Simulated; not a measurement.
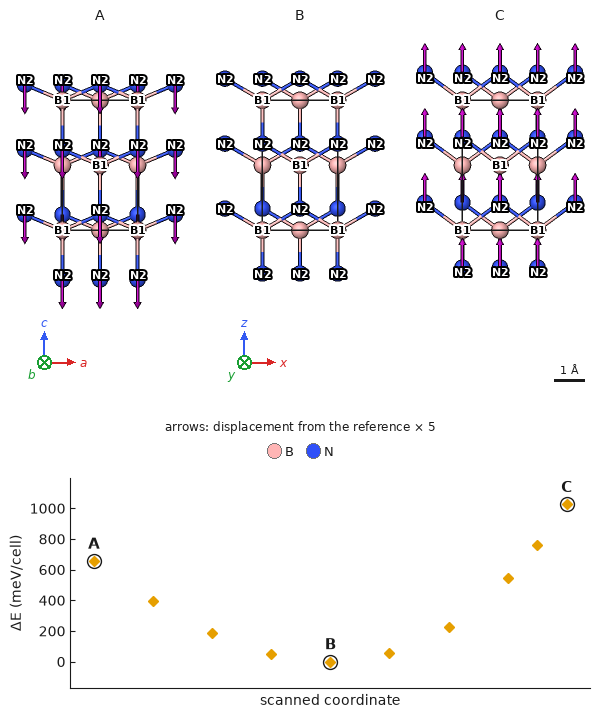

Frames of a one-coordinate scan of solid BN (Fmm2). The picture is a ball-and-stick view of the conventional cell (4 times the calculation's cell), repeated 1 × 1 × 1 with one cell outlined, seen along the b axis. Purple arrows: displacements from the reference. Lengths and directions refer to the drawn axes.

Level of theory: DFT PBE+D3(BJ), scalar-relativistic, plane waves, PAW. Set-up: plane-wave cutoff 420 eV; k-point mesh 12 × 12 × 12; occupations gaussian; smearing width 0.05 eV; no spin polarisation. Energies (free energies at the smearing named) are counted from the relaxed crystal.

Which coordinate changes from frame to frame?

Answer. The whole N sublattice is shifted rigidly, along Cartesian [0 0 1], all else fixed. In the frames the displacement is −0.20 Å (A), 0.00 Å (B), 0.20 Å (C). Of the computed points the lowest is at the displacement 0.00 Å, 0 meV/cell. At the ends of the scan the energy is 655 meV/cell (−0.20 Å) and 1025 meV/cell (0.20 Å). The curvature at zero is about 41 eV/Å² per cell. The well is lopsided: at ±0.200 Å the energy is 1.6 times higher on the positive side. At the highest point the shortest interatomic distance is 1.25 Å, against 1.45 Å in the reference. The distortion keeps the space group Fmm2.

Cost: 10 of the runs behind this (PBE+D3(BJ) single point; inputs of 2 atoms) needed 4.5 to 6.3 s of wall time each (median 5.3 s), on one thread of Intel Xeon Platinum 8259CL (Skylake/Cascade Lake). Launch command: `dft run input.yaml --threads 1 --pin off --max-ram 2560MiB --backend cpu --events-out ev --progress --plain --runs-dir out`. The hosts were shared, so the times are rough. The program was a development build.
